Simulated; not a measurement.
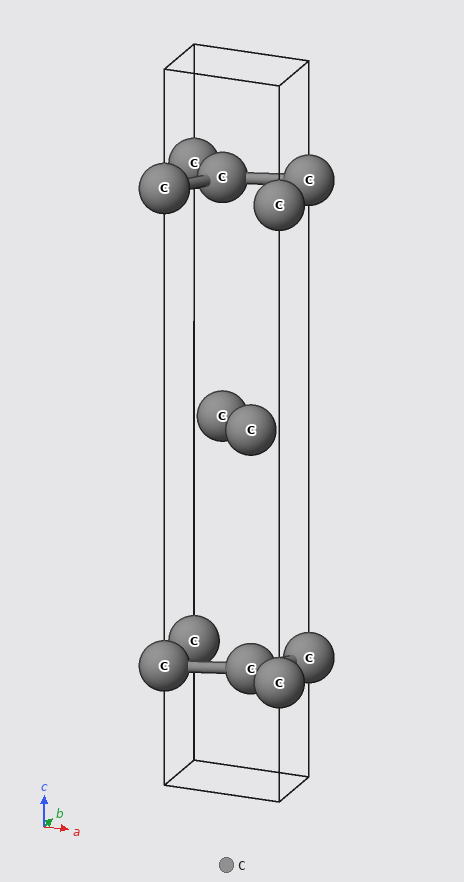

An orthographic ball-and-stick view of the structure, slightly off an axis. The parallelepiped is the conventional unit cell.

Bond cut-offs: C–C up to 1.76 Å (cut-off distances).

**Give the number of atoms in the outlined cell.**

6 (carbon), counting shared atoms by their share.

**Which Bravais lattice does it have?**

Rhombohedral (trigonal R) lattice; the crystal system is trigonal.

**State the space group and its number.**

R-3m (No. 166), with C on 6c.

**How many neighbours does C have, and of what kind?**

Three C in a trigonal planar arrangement.

Its origin is a structure based on an entry of the Crystallography Open Database. The geometry comes from a coarse first relaxation with DFT PBE, scalar-relativistic, plane waves, PAW.

A run of the PBE cell relaxation behind this (2 atoms in its input) took 27 s (wall time) on one thread of Arm Neoverse V1, with a peak memory of 0.3 GiB. The host was shared, so the time is rough. The program was a development build.
